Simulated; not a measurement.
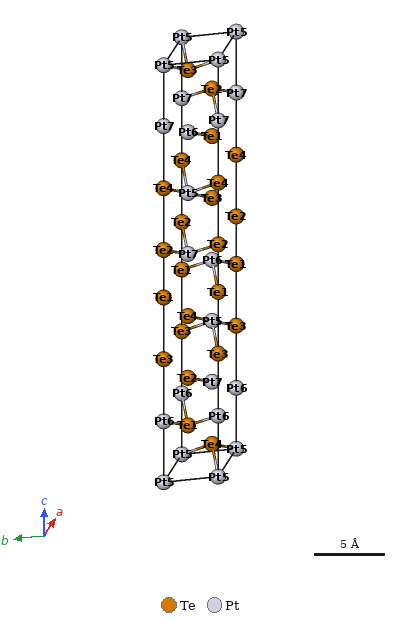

The structure (ball-and-stick view of the cell 3 times as large as that of the calculation, set on its symmetry axes, seen at an oblique angle; atoms are numbered from 1 in the order of the input).

**Single-point calculation, with input and output: Pt$_{3}$Te$_{4}$**

- system: Pt$_{3}$Te$_{4}$ (R-3m, 7 atoms in the cell)
- method: DFT PBE, scalar-relativistic, plane waves, PAW; levels and slopes on a dense k mesh at the converged density, no spin polarisation

The structure derives from an entry of the Crystallography Open Database. Figures and captions count atoms from 1; the log counts them from 0 in places.

**What the program printed**
```
basis.fft_grid_basis auto: the FFT boxes are laid along the combinations [[1, 0, -1], [0, 1, -1], [0, 0, 1]] of the cell's own vectors, 3.988, 3.988 and 12.019 Å long. The dense box has 27×27×81 points. Along the cell's own vectors, as sized, it would have 81×81×81, 9.00 times as many. Of the 12 symmetry operations that the crystal satisfies within crystal.symmetry.tolerance (time reversal apart; of a slab, those that keep its plane) the dense box along the cell's own vectors carries 12, and the one as laid loses 8 of those. basis.fft_grid_basis: typed keeps the cell's own vectors: state it where this run's energies or levels are differenced outside the engine with another run's, or held beside a run that keeps those vectors.
Engine: dft, x86_64-unknown-linux-gnu
Pseudopotentials: kind: paw
Pseudopotential: Te, paw, valence charge 16, recommended cutoff 420 eV (normal), Te.paw
Pseudopotential: Pt, paw, valence charge 18, recommended cutoff 420 eV (normal), Pt.paw
Functional definition: PBE
  parameter kappa = 0.804
  parameter beta = 0.06672455060314922
  exchange = pbe_x(kappa = kappa, mu = beta*pi^2/3)
  correlation = pbe_c(beta = beta)
Crystal: 7 atoms, lattice volume = 162.480 Å³
Basis set: ecut = 420 eV, 3183 PW (Γ), FFT grids on a1−a3, a2−a3, a3, exchange–correlation on 54×54×162 points (8 copies of the dense FFT grid, shifted against one another)
Bands: 71, of which v1, the nominal top of the filled ones, is band 59 counted from 1 (58 counted from 0)
Symmetry: 12 space group operations
Space group: R-3m (ITA 166), of the structure as read, at distance tolerance 5.5e-5 Å
k-points: 189 of 1728
Non-local potential: Te, projectors of the file, l = 0: 2, l = 1: 2, l = 2: 2, l = 3: 2
Non-local potential: Pt, projectors of the file, l = 0: 3, l = 1: 2, l = 2: 2, l = 3: 1
PAW form: soft (Blöchl's): semilocal exchange-correlation on the pseudo side does not see the compensation charge
PAW one-centre angular grid: Te, 590 points (default); XC on 64 Gauss nodes
PAW one-centre angular grid: Pt, 590 points (default); XC on 64 Gauss nodes
Initial density: superposition of atomic densities (neutral atoms: chi_scale 0, normalization atom), corrected by the library's trained network
Initial wavefunctions: pseudopotential atomic-orbital guess
Functional: x = pbe(κ = 0.804, μ = 0.2195149727645171), c = pbe(β = 0.06672455060314922)
SCF iter   1: F=—  HF=-65491.340542 eV  |F-HF|=—  |Δ(HF+E_count)|=         —  Δρ=3.30e-3  dr2=5.88e-2  ethr=1.77e-3  ⟨swp⟩=6.1  Hψ=50057  notcnv=0  defer=104
preconditioner: auto → LDOS  [metal: Δε(μ)=0.015 eV  Ē_g=8.792 eV  σ=0.050 eV  W_gap=0.17  n_scr=50 (ndim 8)  ℏωp=21.4 eV  f_vac=0.013  D(μ)=2.20/eV (n_scr^D=4)  β→1.0]
SCF iter   2: F=—  HF=-65491.340424 eV  |F-HF|=—  |Δ(HF+E_count)|=   1.18e-4  Δρ=2.17e-3  dr2=1.74e-2  ethr=4.98e-5  ⟨swp⟩=2.1  Hψ=25600  notcnv=0  defer=1079
SCF iter   3: F=—  HF=-65491.336322 eV  |F-HF|=—  |Δ(HF+E_count)|=   4.10e-3  Δρ=8.24e-4  dr2=1.76e-3  ethr=1.48e-5  ⟨swp⟩=2.0  Hψ=22403  notcnv=0  defer=1079
SCF iter   4: F=—  HF=-65491.335807 eV  |F-HF|=—  |Δ(HF+E_count)|=   5.15e-4  Δρ=1.34e-4  dr2=3.83e-5  ethr=1.50e-6  ⟨swp⟩=2.0  Hψ=21185  notcnv=0  defer=1079
SCF iter   5: F=—  HF=-65491.335848 eV  |F-HF|=—  |Δ(HF+E_count)|=   4.05e-5  Δρ=6.41e-5  dr2=9.35e-6  ethr=3.25e-8  ⟨swp⟩=2.0  Hψ=21193  notcnv=0  defer=1079
SCF iter   6: F=—  HF=-65491.335840 eV  |F-HF|=—  |Δ(HF+E_count)|=   8.39e-6  Δρ=9.85e-6  dr2=9.60e-8  ethr=7.92e-9  ⟨swp⟩=2.0  Hψ=22811  notcnv=0  defer=1079
SCF iter   7: F=—  HF=-65491.335840 eV  |F-HF|=—  |Δ(HF+E_count)|=   8.02e-8  Δρ=3.09e-6  dr2=1.39e-8  ethr=8.13e-11  ⟨swp⟩=2.0  Hψ=17462  notcnv=0  defer=1079
SCF iter   8: F=—  HF=-65491.335840 eV  |F-HF|=—  |Δ(HF+E_count)|=   6.13e-9  Δρ=8.25e-7  dr2=1.02e-9  ethr=1.18e-11  ⟨swp⟩=2.0  Hψ=21249  notcnv=0  defer=1079
SCF iter   9: F=—  HF=-65491.335840 eV  |F-HF|=—  |Δ(HF+E_count)|=  2.40e-10  Δρ=1.96e-7  dr2=8.57e-11  ethr=1.00e-12  ⟨swp⟩=2.0  Hψ=21468  notcnv=0  defer=1079
SCF iter  10: F=-65491.335840 eV  HF=-65491.335840 eV  |F-HF|=7.28e-12  |Δ(HF+E_count)|=  1.46e-11  Δρ=7.40e-8  dr2=7.80e-12  ethr=1.00e-12  ⟨swp⟩=12.2  Hψ=72928  notcnv=0
SCF 1 converged in 10 iterations: F = -65491.335840 eV  dr2 = 7.80e-12
  greatest PAW one-centre occupation: 1.000 electrons in one spin orbital (limit 2), on the Pt atom at site 4 (counted from 0), in its partial waves of l = 0
```

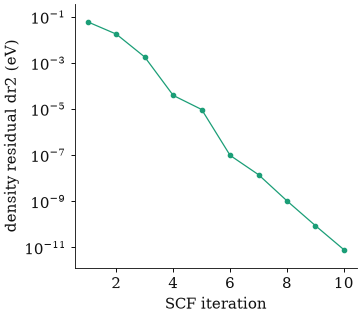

Convergence of the self-consistent field: density residual dr2 against the SCF iteration. The residual falls at every step.

```
NSCF: frozen V_eff on 580 k-points
SCF converged after 10 iterations
Free energy (F): -65491.335840 eV
Harris-Foulkes:  -65491.335840 eV  (|F-HF|=7.28e-12)
Internal energy: -65491.333101 eV  (E = F + TS)
E sigma→0 (E₀):  -65491.334470 eV
Entropy (-TS):   -0.002738 eV (-0.391 meV/atom)
Fermi energy:    14.327869 eV
--- Per-component energies (eV) ---
  E_band       = -1602.959750
  E_kinetic    = 2642.414176
  E_local      = -11293.323507  (includes V_loc(G=0)·N_el)
  E_nonlocal   = -642.911840
  E_hartree    = 5704.793751
  E_xc         = -1285.989421
  E_vxc        = -1329.882341  (∫ρ·V_xc dr)
  E_paw        = -47013.306565  (= ΣΔE_a)
  E_vpaw       = -2388.843680  (= ΣTr[D̂ρ^β])
  E_aug_tail   = -0.000129  (compensation charges beyond the density's cutoff)
  E_ewald      = -13603.009566
  E_smearing   = -0.002738  (= −TS)
  E_closure    = 0.000000  (closes the sum)
  Σ components = -65491.335840   (vs F -65491.335840, Δ=0.00e0)
--- Forces (eV/Å), atoms counted from 1 ---
  atom   1  Te    -0.00000000     0.00000000     0.39832222
  atom   2  Te     0.00000000    -0.00000000    -0.39832222
  atom   3  Te    -0.00000000    -0.00000000    -0.37749125
  atom   4  Te     0.00000000     0.00000000     0.37749125
  atom   5  Pt     0.00000000     0.00000000    -0.00000000
  atom   6  Pt     0.00000000    -0.00000000    -0.21250291
  atom   7  Pt    -0.00000000     0.00000000     0.21250291
  max |Σ_I F_I| component: 1.67e-16 eV/Å
--- Stress (GPa, compression-positive) ---
        4.046827      -0.000000       0.000000
       -0.000000       4.046827      -0.000000
        0.000000      -0.000000       3.131544
  P = ⅓ Tr σ = 3.7417 GPa (37.417 kbar)
--- Band table (eV; the first three rows and the last of 189) ---
  k-point 0: bands = ["-84.7366", "-83.9685", "-83.9475", "-39.0037", "-39.0037", "-38.9166", "-38.3060", "-38.3060", "-38.1766", "-38.1766", "-38.1555", "-38.0587", "-23.1034", "-23.1034", "-23.0977", "-23.0977", "-23.0953", "-23.0951", "-23.0951", "-23.0950", "-23.0867", "-23.0867", "-23.0332", "-23.0332", "-23.0332", "-23.0332", "-23.0154", "-23.0154", "-23.0151", "-23.0151", "-23.0101", "-23.0084", "0.5184", "1.6336", "1.7314", "3.3394", "7.5282", "8.6885", "8.6885", "9.0849", "9.0849", "9.5174", "9.7448", "9.7471", "9.7471", "10.5862", "10.5862", "11.4143", "11.4143", "12.2814", "12.4303", "12.5188", "12.5188", "12.7095", "13.6769", "13.6769", "14.9093", "14.9093", "15.5113", "16.3741", "16.3741", "16.4480", "16.4480", "16.5322", "17.7144", "19.2659", "19.3749", "20.0166", "20.2022", "20.2022", "20.9199"]
  k-point 1: bands = ["-84.7366", "-83.9681", "-83.9478", "-39.0040", "-39.0038", "-38.9166", "-38.3071", "-38.3061", "-38.1885", "-38.1757", "-38.1439", "-38.0588", "-23.1033", "-23.1030", "-23.0981", "-23.0976", "-23.0961", "-23.0951", "-23.0947", "-23.0940", "-23.0868", "-23.0866", "-23.0333", "-23.0332", "-23.0331", "-23.0330", "-23.0155", "-23.0153", "-23.0152", "-23.0151", "-23.0100", "-23.0083", "0.5958", "1.6693", "1.8083", "3.3290", "7.6128", "8.6080", "8.7276", "9.0886", "9.0932", "9.5530", "9.6320", "9.8290", "9.8389", "10.5124", "10.5427", "11.2588", "11.3129", "12.0574", "12.3853", "12.5268", "12.6405", "12.7513", "13.5797", "13.5856", "14.2978", "14.9686", "15.2916", "15.7951", "15.9702", "16.4527", "16.8360", "16.8723", "18.2018", "19.1749", "19.6246", "19.7206", "20.1751", "20.5697", "21.0358"]
  k-point 2: bands = ["-84.7365", "-83.9672", "-83.9487", "-39.0047", "-39.0040", "-38.9165", "-38.3099", "-38.3063", "-38.2064", "-38.1732", "-38.1267", "-38.0590", "-23.1030", "-23.1021", "-23.0993", "-23.0976", "-23.0968", "-23.0950", "-23.0938", "-23.0927", "-23.0869", "-23.0863", "-23.0335", "-23.0334", "-23.0325", "-23.0325", "-23.0157", "-23.0154", "-23.0151", "-23.0149", "-23.0096", "-23.0079", "0.8213", "1.7942", "2.0032", "3.2982", "7.8362", "8.4624", "8.8337", "9.0002", "9.1315", "9.3746", "9.7251", "9.9674", "10.0939", "10.2329", "10.4483", "11.0553", "11.0764", "11.4932", "12.2611", "12.4792", "12.6541", "12.8036", "13.3241", "13.4121", "13.5964", "14.4338", "14.8892", "15.4137", "15.6526", "16.1246", "16.8599", "17.2968", "18.3147", "19.2474", "19.8288", "20.2338", "20.2701", "20.4385", "21.0609"]
  k-point 188: bands = ["-84.7366", "-83.9685", "-83.9475", "-39.0037", "-39.0037", "-38.9166", "-38.3060", "-38.3060", "-38.1766", "-38.1766", "-38.1555", "-38.0588", "-23.1034", "-23.1034", "-23.0977", "-23.0977", "-23.0953", "-23.0951", "-23.0951", "-23.0950", "-23.0867", "-23.0867", "-23.0333", "-23.0333", "-23.0331", "-23.0331", "-23.0154", "-23.0154", "-23.0151", "-23.0151", "-23.0101", "-23.0084", "0.5649", "1.2557", "2.2737", "3.0641", "8.2091", "8.4702", "8.6893", "8.6893", "9.0822", "9.0822", "9.7504", "9.7504", "10.0433", "10.5849", "10.5849", "11.4177", "11.4177", "11.9470", "12.5094", "12.5094", "12.6619", "13.6373", "13.6524", "13.6524", "14.3043", "15.1569", "15.1569", "15.7151", "15.7151", "16.9551", "16.9551", "17.2716", "17.7276", "18.6536", "20.0159", "20.0159", "20.0199", "20.0584", "20.9937"]
--- Fermi surface from the table of eigenstates, both spin states counted (twice the sheets' area in a run without spin) ---
  How far the three rows differ hints at the mesh's error and does not bound it.
  reading                E - E_F (eV)   area (Å⁻²)  resistivity times mean free path along x, y, z (Ω·m²), under one mean free path over the surface
  by tetrahedra               -0.0144       16.976  1.5150e-15  1.5150e-15  2.8926e-15
  by the states' slopes       -0.0020       16.574  1.5545e-15  1.5545e-15  2.9426e-15
  on every second point       -0.0363       15.747  1.7547e-15  1.7547e-15  2.4661e-15
```

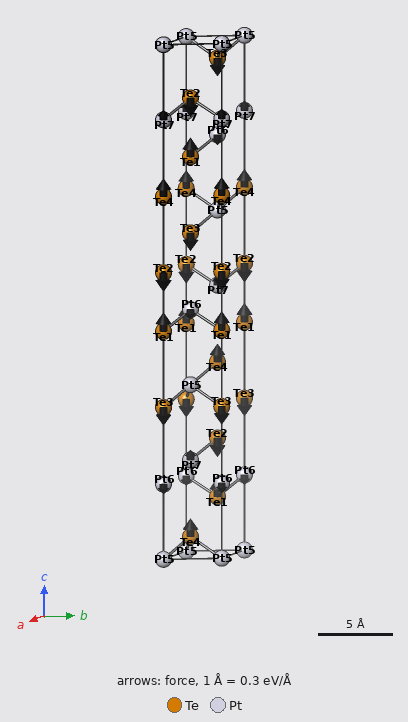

Forces on the atoms as black arrows (ball-and-stick view of the cell 3 times as large as that of the calculation, set on its symmetry axes, seen slightly off an axis; atoms are numbered from 1 in the order of the input). The largest act on Te1, Te2 (0.40 eV/Å); Te3, Te4 (0.38 eV/Å); Pt6, Pt7 (0.21 eV/Å). The geometry is not a stationary point of this energy.

This output came from the following input.

**Input**
```yaml
crystal:
  lattice:
    - [1.994, 1.15123644, 11.79666667]
    - [-1.994, 1.15123644, 11.79666667]
    - [0.0, -2.30247287, 11.79666667]
  atoms:
    - { symbol: Te, position: [0.443, 0.443, 0.443] }
    - { symbol: Te, position: [0.557, 0.557, 0.557] }
    - { symbol: Te, position: [0.295, 0.295, 0.295] }
    - { symbol: Te, position: [0.705, 0.705, 0.705] }
    - { symbol: Pt, position: [0.0, 0.0, 0.0] }
    - { symbol: Pt, position: [0.146, 0.146, 0.146] }
    - { symbol: Pt, position: [0.854, 0.854, 0.854] }
basis:
  ecutwfc: 420
kpoints:
  mp_grid: { grid: [12, 12, 12] }
hamiltonian:
  xc: pbe
scf:
  occupations: { method: gaussian, width: 0.05 }
output:
  forces: true
  eigenvalues: true
  eigenstates:
    nscf_kmesh: { grid: [18, 18, 18] }
    top_band: c6
    de_dk: true
    localisation: true
  stress: true
checkpoint:
  write: ck
  compress: false
  write_wavefunctions: false
  write_every: 100000
```

Launch command:
```bash
dft run input.yaml --threads 2 --pin off --max-ram 5120MiB --backend cpu --events-out ev --progress --plain --runs-dir out
```

**Summary**

| quantity | value |
| --- | --- |
| outcome | converged |
| space group (tolerance 0.01 Å) | R-3m (166) |
| electrons treated | 118 |
| free energy | −65491.3358 eV |
| Fermi energy | 14.328 eV |
| pressure | 3.74 GPa |
| largest force (length of the vector) | 0.398 eV/Å |
| hardware | 2 threads of Intel Xeon (Granite Rapids), 32 GiB of memory available, shared host |
| wall time | 1.7 min (CPU time 3.5 min) |
| peak memory | 2.6 GiB |

**Remarks**

Spin–orbit coupling is left out, which matters for Pt.
